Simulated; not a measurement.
## SiC: geometry relaxation (part 1 of 3)

System: SiC (6 atoms in the cell).
Method: DFT PBE+D3(BJ), scalar-relativistic, plane waves, PAW, no spin polarisation.

The structure derives from a Materials Project entry. It belongs to a series of runs on one base structure; here: 3 of 6 C sites taken by Si, cell and atoms relaxed. Figures and captions count atoms from 1; the log counts them from 0 in places.

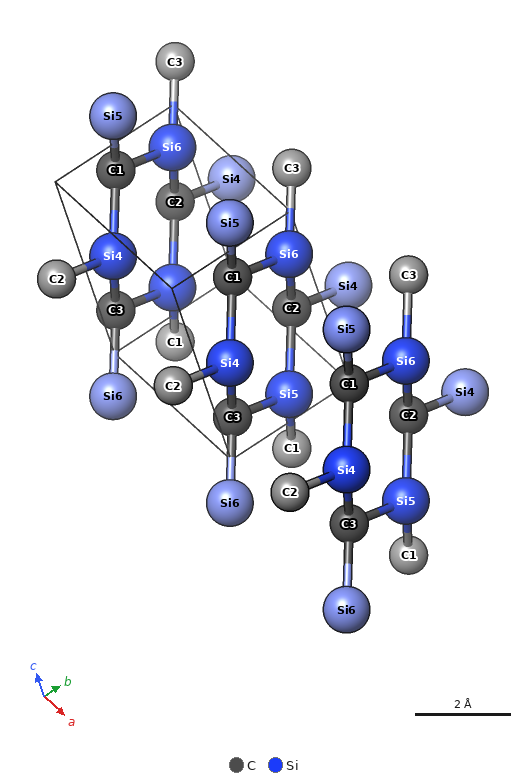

Figure 1. The structure as given in the input (ball-and-stick view of the cell of the calculation, repeated 2 × 1 × 1, seen slightly off an axis; neighbours outside the cell are drawn fainter; atoms are numbered from 1 in the order of the input). Near neighbours in the crystal (not all of them lie inside the picture): C has 3 Si at 1.86 Å; Si has 3 C at 1.86 Å.

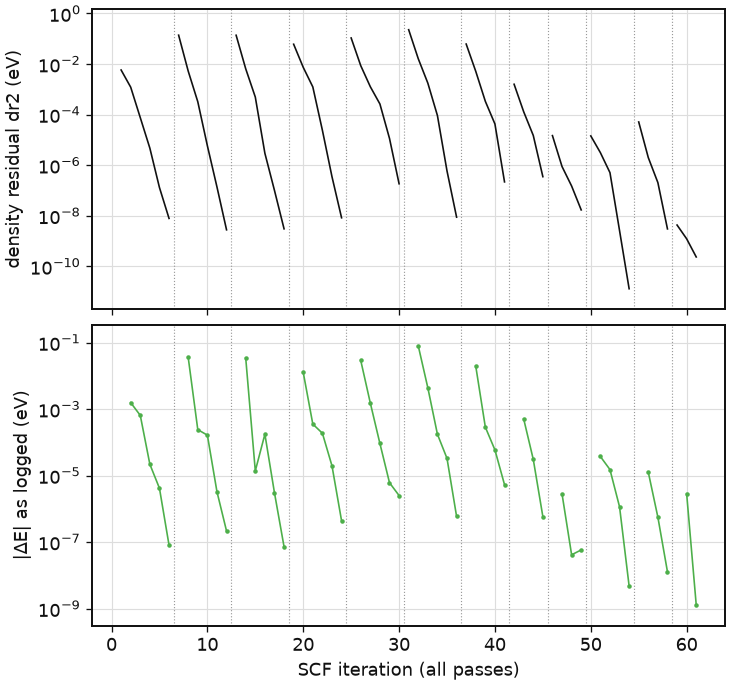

Figure 2. Convergence of the self-consistent field: density residual dr2 and size of the energy change against the SCF iteration. The dotted lines part the SCF passes of the relaxation: geometry steps, rejected trials and re-solves on a re-selected basis. The 12 passes take 3 to 6 iterations each, 61 in all.

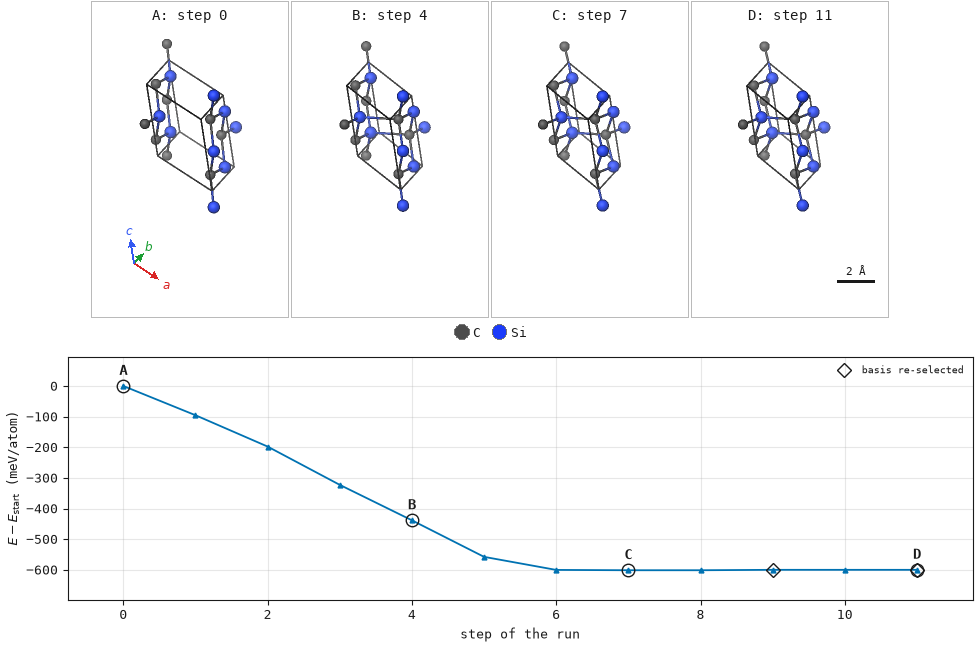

Figure 3. Frames of the relaxation (ball-and-stick view of the cell of the calculation, with bonded neighbours outside it, seen slightly off an axis) above the curves, on which the letters mark them (the first geometry is step 0 here and step 1 in the log).

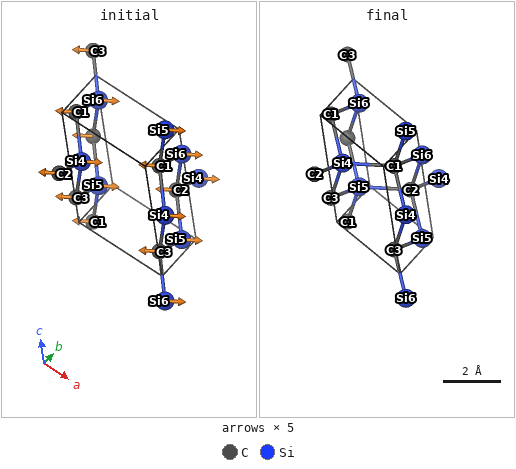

Figure 4. Before (left) and after (right) the relaxation, at one scale (ball-and-stick view of the cell of the calculation, with bonded neighbours outside it, seen slightly off an axis). The orange arrows give the displacements (without the part carried along by the change of the cell), magnified 5 times. After 9 geometry steps the energy has fallen by 600 meV per atom. Largest force component: 0.6 eV/Å at the start, 0.00026 eV/Å at the end. The pressure goes from −14.91 to 0.00 GPa. 1 further SCF at an unchanged geometry re-selected the plane-wave basis for the new cell. The largest moves relative to the cell, 0.16 Å, are those of C1, C2, C3, Si4, Si5 and Si6. Largest moves by element: C 0.16 Å, Si 0.16 Å. Cell: a 3.724 → 3.075 Å (−17.4 %), b = c 5.455 → 5.326 Å (−2.4 %), β 104.1° → 106.8°, γ 104.1° → 106.8°. Volume −26.4 %. Among the contacts that change: C1–Si4 2.845 → 1.883 Å. New near contacts form: C1–Si4 (2.85 → 1.88 Å), C2–Si5 (2.85 → 1.88 Å), C3–Si6 (2.85 → 1.88 Å). Among the angles that change: Si4–C1–Si5 115.4° → 109.5°, C1–Si4–C2 115.4° → 109.5°. The space group (tolerance 0.01 Å) goes from R3m (No. 160) to F-43m (No. 216). The energy change given includes the shifts at the re-selections in mid-walk, which come without any move. A last SCF at the same geometry on a re-selected plane-wave basis shifts the energy by +0.0 meV per atom. (Atoms are counted from 1 in the order of the input.)

The input and output of the run follow.

## Input
```yaml
crystal:
  lattice:
    - [1.7983093776, 0.0, -3.2614912724]
    - [-2.7273565571, -4.7239153906, 0.0144280043]
    - [-2.7273565571, 4.7239153906, 0.0144280043]
  atoms:
    - { symbol: C, position: [0.9374666623, 0.4791750962, 0.8125084296] }
    - { symbol: C, position: [0.9374666623, 0.8125084296, 0.4791750962] }
    - { symbol: C, position: [0.9374666623, 0.1458417629, 0.1458417629] }
    - { symbol: Si, position: [0.0625333377, 0.1874915704, 0.5208249038] }
    - { symbol: Si, position: [0.0625333377, 0.5208249038, 0.1874915704] }
    - { symbol: Si, position: [0.0625333377, 0.8541582371, 0.8541582371] }
basis:
  ecutwfc: 420
kpoints:
  mp_grid: { grid: [12, 8, 8] }
hamiltonian:
  xc: pbe
  dispersion: d3bj
scf:
  occupations: { method: gaussian, width: 0.01 }
output:
  forces: true
  stress: true
  eigenvalues: true
relax:
  adjacent_minimum: "off"
  f_tol: 0.015
  max_steps: 60
  cell: { stress_tol: 0.15 }
```

Command:
```bash
dft run input.yaml --threads 1 --pin off --max-ram 2560MiB --backend cpu --events-out ev --progress --plain --runs-dir out
```

## Output
```
Engine: dft, x86_64-unknown-linux-gnu
Pseudopotentials: kind: paw
Pseudopotential: C, paw, valence charge 4, recommended cutoff 420 eV (normal), C.paw
Pseudopotential: Si, paw, valence charge 4, recommended cutoff 420 eV (normal), Si.paw
Functional definition: PBE
  parameter kappa = 0.804
  parameter beta = 0.06672455060314922
  exchange = pbe_x(kappa = kappa, mu = beta*pi^2/3)
  correlation = pbe_c(beta = beta)
Crystal: 6 atoms, lattice volume = 83.796 Å³
Basis set: ecut = 420 eV, 1637 PW (Γ), exchange–correlation on 50×80×80 points (8 copies of the dense FFT grid, shifted against one another)
Bands: 18, of which v1, the nominal top of the filled ones, is band 12 counted from 1 (11 counted from 0)
Symmetry: 6 space group operations
Space group: Cm (ITA 8), of the structure as read, at distance tolerance 4.4e-5 Å
k-points: 222 of 768 (time reversal used)
Non-local potential: C, projectors of the file, l = 0: 2, l = 1: 2, l = 2: 1
Non-local potential: Si, projectors of the file, l = 0: 2, l = 1: 2, l = 2: 2
PAW form: soft (Blöchl's): semilocal exchange-correlation on the pseudo side does not see the compensation charge
PAW one-centre angular grid: C, 110 points (default); XC on 64 Gauss nodes
PAW one-centre angular grid: Si, 110 points (default); XC on 64 Gauss nodes
Initial density: superposition of atomic densities (neutral atoms: chi_scale 0, normalization atom), corrected by the library's trained network
Initial wavefunctions: pseudopotential atomic-orbital guess
Functional: x = pbe(κ = 0.804, μ = 0.2195149727645171), c = pbe(β = 0.06672455060314922)
SCF iter   1: F=—  HF=-2659.676693 eV  |F-HF|=—  |Δ(HF+E_count)|=         —  Δρ=3.06e-3  dr2=5.79e-3  ethr=1.77e-3  ⟨swp⟩=6.4  Hψ=24390  notcnv=0
preconditioner: auto → none  [insulator: Δε(μ)=1.531 eV  Ē_g=9.941 eV  σ=0.010 eV  W_gap=1.00  n_scr=12 (ndim 8)  ℏωp=19.9 eV  f_vac=0.000  D(μ)=0.00/eV (n_scr^D=0)  ε∞_Penn≈5.0]
SCF iter   2: F=—  HF=-2659.678254 eV  |F-HF|=—  |Δ(HF+E_count)|=   1.56e-3  Δρ=1.41e-3  dr2=1.21e-3  ethr=2.41e-5  ⟨swp⟩=2.5  Hψ=8679  notcnv=0  defer=326
SCF iter   3: F=—  HF=-2659.678899 eV  |F-HF|=—  |Δ(HF+E_count)|=   6.45e-4  Δρ=2.80e-4  dr2=7.55e-5  ethr=5.04e-6  ⟨swp⟩=2.6  Hψ=6879  notcnv=0  defer=326
SCF iter   4: F=—  HF=-2659.678921 eV  |F-HF|=—  |Δ(HF+E_count)|=   2.18e-5  Δρ=8.41e-5  dr2=4.68e-6  ethr=3.15e-7  ⟨swp⟩=2.6  Hψ=6391  notcnv=0  defer=326
SCF iter   5: F=—  HF=-2659.678925 eV  |F-HF|=—  |Δ(HF+E_count)|=   4.15e-6  Δρ=1.18e-5  dr2=1.30e-7  ethr=1.95e-8  ⟨swp⟩=2.0  Hψ=6302  notcnv=0  defer=326
SCF iter   6: F=-2659.678925 eV  HF=-2659.678925 eV  |F-HF|=1.04e-9  |Δ(HF+E_count)|=   8.07e-8  Δρ=2.77e-6  dr2=7.80e-9  ethr=4.17e-10  ⟨swp⟩=7.8  Hψ=17799  notcnv=0
SCF 1 converged in 6 iterations: F = -2659.678925 eV  dr2 = 7.80e-9
  greatest PAW one-centre occupation: 0.649 electrons in one spin orbital (limit 2), on the C atom at site 2 (counted from 0), in its partial waves of l = 0
relax step   1: F+E_penalty+E_count = -2659.67892476 eV  Δ(F+E_penalty+E_count) = +0.000e0 eV  max|allowed force component| = 5.984e-1 eV/Å  Δτ_max = 0.0000 Å  P = -14.910 GPa  Ω = 83.796 Å³  (6 SCF iters, dr2 threshold 1.00e-7 eV, accepted)
Crystal: 6 atoms, lattice volume = 78.480 Å³
Basis set: ecut = 420 eV, 1503 PW (Γ), exchange–correlation on 50×80×80 points (8 copies of the dense FFT grid, shifted against one another)
Initial density: handed on by an earlier stage of this run
Initial wavefunctions: those handed on with the density
iter 1 solved again at ethr=5.48e-4 eV; its pass at ethr=3.10e-3 eV (dr2=1.32e-1 eV) is discarded
SCF iter   1: F=—  HF=-2660.287711 eV  |F-HF|=—  |Δ(HF+E_count)|=         —  Δρ=1.14e-2  dr2=1.38e-1  ethr=5.48e-4  ⟨swp⟩=1.3  Hψ=26409  notcnv=0
preconditioner: auto → none  [insulator: Δε(μ)=1.486 eV  Ē_g=10.342 eV  σ=0.010 eV  W_gap=1.00  n_scr=12 (ndim 8)  ℏωp=20.5 eV  f_vac=0.000  D(μ)=0.00/eV (n_scr^D=0)  ε∞_Penn≈4.9]
SCF iter   2: F=—  HF=-2660.251870 eV  |F-HF|=—  |Δ(HF+E_count)|=   3.58e-2  Δρ=2.46e-3  dr2=5.24e-3  ethr=5.48e-4  ⟨swp⟩=2.6  Hψ=7516  notcnv=0
SCF iter   3: F=—  HF=-2660.251631 eV  |F-HF|=—  |Δ(HF+E_count)|=   2.40e-4  Δρ=7.49e-4  dr2=3.21e-4  ethr=2.18e-5  ⟨swp⟩=2.7  Hψ=7807  notcnv=0
SCF iter   4: F=—  HF=-2660.251795 eV  |F-HF|=—  |Δ(HF+E_count)|=   1.64e-4  Δρ=1.03e-4  dr2=5.84e-6  ethr=1.34e-6  ⟨swp⟩=2.5  Hψ=6675  notcnv=0
iter 5 did not close the SCF: its close was put off for the readings that it lacked (scf_convergence_deferred on its scf_iter line)
SCF iter   5: F=-2660.251799 eV  HF=-2660.251798 eV  |F-HF|=1.84e-7  |Δ(HF+E_count)|=   3.26e-6  Δρ=1.83e-5  dr2=1.37e-7  ethr=2.44e-8  ⟨swp⟩=2.4  Hψ=6383  notcnv=0
SCF iter   6: F=-2660.251799 eV  HF=-2660.251799 eV  |F-HF|=3.98e-9  |Δ(HF+E_count)|=   2.14e-7  Δρ=2.77e-6  dr2=2.76e-9  ethr=5.73e-10  ⟨swp⟩=2.2  Hψ=13723  notcnv=0
SCF 2 converged in 6 iterations: F = -2660.251799 eV  dr2 = 2.76e-9
relax step   2: F+E_penalty+E_count = -2660.25179860 eV  Δ(F+E_penalty+E_count) = -5.729e-1 eV  max|allowed force component| = 7.545e-2 eV/Å  Δτ_max = 0.0052 Å  P = -12.003 GPa  Ω = 78.480 Å³  energy of the carried Pulay correction = +7.138e-3 eV  (6 SCF iters, dr2 threshold 6.00e-7 eV, accepted)
Crystal: 6 atoms, lattice volume = 72.800 Å³
Basis set: ecut = 420 eV, 1431 PW (Γ), exchange–correlation on 50×80×80 points (8 copies of the dense FFT grid, shifted against one another)
iter 1 solved again at ethr=5.51e-4 eV; its pass at ethr=3.10e-3 eV (dr2=1.32e-1 eV) is discarded
SCF iter   1: F=—  HF=-2660.899936 eV  |F-HF|=—  |Δ(HF+E_count)|=         —  Δρ=1.18e-2  dr2=1.37e-1  ethr=5.51e-4  ⟨swp⟩=1.4  Hψ=26065  notcnv=0
preconditioner: auto → none  [insulator: Δε(μ)=1.315 eV  Ē_g=10.758 eV  σ=0.010 eV  W_gap=1.00  n_scr=12 (ndim 8)  ℏωp=21.3 eV  f_vac=0.000  D(μ)=0.00/eV (n_scr^D=0)  ε∞_Penn≈4.9]
SCF iter   2: F=—  HF=-2660.865575 eV  |F-HF|=—  |Δ(HF+E_count)|=   3.44e-2  Δρ=2.86e-3  dr2=6.46e-3  ethr=5.51e-4  ⟨swp⟩=2.6  Hψ=7517  notcnv=0
SCF iter   3: F=—  HF=-2660.865562 eV  |F-HF|=—  |Δ(HF+E_count)|=   1.38e-5  Δρ=9.37e-4  dr2=4.92e-4  ethr=2.69e-5  ⟨swp⟩=2.8  Hψ=7835  notcnv=0
SCF iter   4: F=—  HF=-2660.865737 eV  |F-HF|=—  |Δ(HF+E_count)|=   1.75e-4  Δρ=8.33e-5  dr2=2.94e-6  ethr=2.05e-6  ⟨swp⟩=2.9  Hψ=7200  notcnv=0
iter 5 did not close the SCF: its close was put off for the readings that it lacked (scf_convergence_deferred on its scf_iter line)
SCF iter   5: F=-2660.865740 eV  HF=-2660.865740 eV  |F-HF|=5.08e-8  |Δ(HF+E_count)|=   3.02e-6  Δρ=1.48e-5  dr2=9.99e-8  ethr=1.23e-8  ⟨swp⟩=2.2  Hψ=6467  notcnv=0
SCF iter   6: F=-2660.865740 eV  HF=-2660.865740 eV  |F-HF|=4.49e-9  |Δ(HF+E_count)|=   7.21e-8  Δρ=2.90e-6  dr2=3.02e-9  ethr=4.16e-10  ⟨swp⟩=2.1  Hψ=13498  notcnv=0
SCF 3 converged in 6 iterations: F = -2660.865740 eV  dr2 = 3.02e-9
relax step   3: F+E_penalty+E_count = -2660.86574010 eV  Δ(F+E_penalty+E_count) = -6.139e-1 eV  max|allowed force component| = 7.531e-1 eV/Å  Δτ_max = 0.0239 Å  P = -7.527 GPa  Ω = 72.800 Å³  energy of the carried Pulay correction = +1.530e-2 eV  (6 SCF iters, dr2 threshold 6.00e-7 eV, accepted)
Crystal: 6 atoms, lattice volume = 68.799 Å³
Basis set: ecut = 420 eV, 1347 PW (Γ), exchange–correlation on 50×80×80 points (8 copies of the dense FFT grid, shifted against one another)
iter 1 solved again at ethr=2.39e-4 eV; its pass at ethr=3.10e-3 eV (dr2=5.74e-2 eV) is discarded
SCF iter   1: F=—  HF=-2661.628608 eV  |F-HF|=—  |Δ(HF+E_count)|=         —  Δρ=8.86e-3  dr2=6.05e-2  ethr=2.39e-4  ⟨swp⟩=1.5  Hψ=26420  notcnv=0
preconditioner: auto → none  [insulator: Δε(μ)=1.089 eV  Ē_g=11.097 eV  σ=0.010 eV  W_gap=1.00  n_scr=12 (ndim 8)  ℏωp=21.9 eV  f_vac=0.000  D(μ)=0.00/eV (n_scr^D=0)  ε∞_Penn≈4.9]
SCF iter   2: F=—  HF=-2661.615951 eV  |F-HF|=—  |Δ(HF+E_count)|=   1.27e-2  Δρ=3.75e-3  dr2=7.38e-3  ethr=2.39e-4  ⟨swp⟩=2.1  Hψ=7355  notcnv=0
SCF iter   3: F=—  HF=-2661.615598 eV  |F-HF|=—  |Δ(HF+E_count)|=   3.53e-4  Δρ=1.55e-3  dr2=1.24e-3  ethr=3.07e-5  ⟨swp⟩=2.9  Hψ=7848  notcnv=0
SCF iter   4: F=—  HF=-2661.615785 eV  |F-HF|=—  |Δ(HF+E_count)|=   1.87e-4  Δρ=2.54e-4  dr2=2.38e-5  ethr=5.16e-6  ⟨swp⟩=3.0  Hψ=7992  notcnv=0
SCF iter   5: F=—  HF=-2661.615805 eV  |F-HF|=—  |Δ(HF+E_count)|=   1.96e-5  Δρ=3.10e-5  dr2=3.48e-7  ethr=2.50e-9  ⟨swp⟩=4.0  Hψ=19293  notcnv=0
SCF iter   6: F=-2661.615805 eV  HF=-2661.615805 eV  |F-HF|=1.49e-8  |Δ(HF+E_count)|=   4.36e-7  Δρ=5.25e-6  dr2=8.26e-9  ethr=1.45e-9  ⟨swp⟩=2.3  Hψ=14129  notcnv=0
SCF 4 converged in 6 iterations: F = -2661.615805 eV  dr2 = 8.26e-9
  greatest PAW one-centre occupation: 0.646 electrons in one spin orbital (limit 2), on the C atom at site 2 (counted from 0), in its partial waves of l = 0
relax step   4: F+E_penalty+E_count = -2661.61580507 eV  Δ(F+E_penalty+E_count) = -7.501e-1 eV  max|allowed force component| = 1.442e0 eV/Å  Δτ_max = 0.0407 Å  P = -7.232 GPa  Ω = 68.799 Å³  energy of the carried Pulay correction = +2.142e-2 eV  (6 SCF iters, dr2 threshold 6.00e-7 eV, accepted)
Crystal: 6 atoms, lattice volume = 64.599 Å³
Basis set: ecut = 420 eV, 1257 PW (Γ), exchange–correlation on 50×80×80 points (8 copies of the dense FFT grid, shifted against one another)
iter 1 solved again at ethr=4.26e-4 eV; its pass at ethr=3.10e-3 eV (dr2=1.02e-1 eV) is discarded
SCF iter   1: F=—  HF=-2662.340693 eV  |F-HF|=—  |Δ(HF+E_count)|=         —  Δρ=1.20e-2  dr2=1.07e-1  ethr=4.26e-4  ⟨swp⟩=1.4  Hψ=26515  notcnv=0
preconditioner: auto → none  [insulator: Δε(μ)=0.831 eV  Ē_g=11.602 eV  σ=0.010 eV  W_gap=1.00  n_scr=10 (ndim 8)  ℏωp=22.6 eV  f_vac=0.000  D(μ)=0.00/eV (n_scr^D=0)  ε∞_Penn≈4.8]
SCF iter   2: F=—  HF=-2662.311681 eV  |F-HF|=—  |Δ(HF+E_count)|=   2.90e-2  Δρ=4.15e-3  dr2=8.59e-3  ethr=4.26e-4  ⟨swp⟩=2.2  Hψ=7693  notcnv=0
SCF iter   3: F=—  HF=-2662.310170 eV  |F-HF|=—  |Δ(HF+E_count)|=   1.51e-3  Δρ=1.65e-3  dr2=1.26e-3  ethr=3.58e-5  ⟨swp⟩=2.5  Hψ=7549  notcnv=0
SCF iter   4: F=—  HF=-2662.310262 eV  |F-HF|=—  |Δ(HF+E_count)|=   9.21e-5  Δρ=7.24e-4  dr2=2.62e-4  ethr=5.24e-6  ⟨swp⟩=1.1  Hψ=4032  notcnv=0
SCF iter   5: F=—  HF=-2662.310268 eV  |F-HF|=—  |Δ(HF+E_count)|=   6.08e-6  Δρ=1.57e-4  dr2=1.14e-5  ethr=1.09e-6  ⟨swp⟩=2.2  Hψ=6649  notcnv=0
SCF iter   6: F=-2662.310271 eV  HF=-2662.310271 eV  |F-HF|=1.53e-8  |Δ(HF+E_count)|=   2.50e-6  Δρ=1.86e-5  dr2=1.83e-7  ethr=2.50e-9  ⟨swp⟩=4.1  Hψ=19716  notcnv=0
SCF 5 converged in 6 iterations: F = -2662.310271 eV  dr2 = 1.83e-7
  greatest PAW one-centre occupation: 0.647 electrons in one spin orbital (limit 2), on the C atom at site 2 (counted from 0), in its partial waves of l = 0
relax step   5: F+E_penalty+E_count = -2662.31027095 eV  Δ(F+E_penalty+E_count) = -6.945e-1 eV  max|allowed force component| = 2.119e0 eV/Å  Δτ_max = 0.0203 Å  P = -3.281 GPa  Ω = 64.599 Å³  energy of the carried Pulay correction = +2.820e-2 eV  (6 SCF iters, dr2 threshold 6.00e-7 eV, accepted)
Crystal: 6 atoms, lattice volume = 60.743 Å³
Basis set: ecut = 420 eV, 1179 PW (Γ), exchange–correlation on 50×80×80 points (8 copies of the dense FFT grid, shifted against one another)
iter 1 solved again at ethr=9.15e-4 eV; its pass at ethr=3.10e-3 eV (dr2=2.20e-1 eV) is discarded
SCF iter   1: F=—  HF=-2663.110311 eV  |F-HF|=—  |Δ(HF+E_count)|=         —  Δρ=1.95e-2  dr2=2.27e-1  ethr=9.15e-4  ⟨swp⟩=1.1  Hψ=28436  notcnv=0
preconditioner: auto → none  [insulator: Δε(μ)=0.851 eV  Ē_g=12.119 eV  σ=0.010 eV  W_gap=1.00  n_scr=10 (ndim 8)  ℏωp=23.3 eV  f_vac=0.000  D(μ)=0.00/eV (n_scr^D=0)  ε∞_Penn≈4.7]
SCF iter   2: F=—  HF=-2663.030491 eV  |F-HF|=—  |Δ(HF+E_count)|=   7.98e-2  Δρ=6.19e-3  dr2=1.62e-2  ethr=9.15e-4  ⟨swp⟩=2.2  Hψ=7463  notcnv=0
SCF iter   3: F=—  HF=-2663.026142 eV  |F-HF|=—  |Δ(HF+E_count)|=   4.35e-3  Δρ=2.08e-3  dr2=1.75e-3  ethr=6.75e-5  ⟨swp⟩=2.4  Hψ=7763  notcnv=0  defer=6
SCF iter   4: F=—  HF=-2663.025967 eV  |F-HF|=—  |Δ(HF+E_count)|=   1.75e-4  Δρ=5.86e-4  dr2=9.15e-5  ethr=7.29e-6  ⟨swp⟩=2.7  Hψ=7849  notcnv=0  defer=6
SCF iter   5: F=—  HF=-2663.026000 eV  |F-HF|=—  |Δ(HF+E_count)|=   3.28e-5  Δρ=4.48e-5  dr2=5.88e-7  ethr=2.50e-9  ⟨swp⟩=4.8  Hψ=21621  notcnv=0
SCF iter   6: F=-2663.026000 eV  HF=-2663.026000 eV  |F-HF|=1.34e-8  |Δ(HF+E_count)|=   5.89e-7  Δρ=5.82e-6  dr2=8.74e-9  ethr=2.45e-9  ⟨swp⟩=2.5  Hψ=14696  notcnv=0
SCF 6 converged in 6 iterations: F = -2663.026000 eV  dr2 = 8.74e-9
  greatest PAW one-centre occupation: 0.648 electrons in one spin orbital (limit 2), on the C atom at site 2 (counted from 0), in its partial waves of l = 0
relax step   6: F+E_penalty+E_count = -2663.02600048 eV  Δ(F+E_penalty+E_count) = -7.157e-1 eV  max|allowed force component| = 1.487e0 eV/Å  Δτ_max = 0.0563 Å  P = +3.822 GPa  Ω = 60.743 Å³  energy of the carried Pulay correction = +3.477e-2 eV  (6 SCF iters, dr2 threshold 6.00e-7 eV, accepted)
Crystal: 6 atoms, lattice volume = 61.455 Å³
Basis set: ecut = 420 eV, 1217 PW (Γ), exchange–correlation on 50×80×80 points (8 copies of the dense FFT grid, shifted against one another)
iter 1 solved again at ethr=2.54e-4 eV; its pass at ethr=3.10e-3 eV (dr2=6.11e-2 eV) is discarded
```

The PBE+D3(BJ) cell relaxation behind this (6 atoms in its input) needed 3.2 min on one thread of Intel Xeon 6975P-C (Granite Rapids), with a peak memory of 0.67 GiB. The host was shared, and the program was a development build.
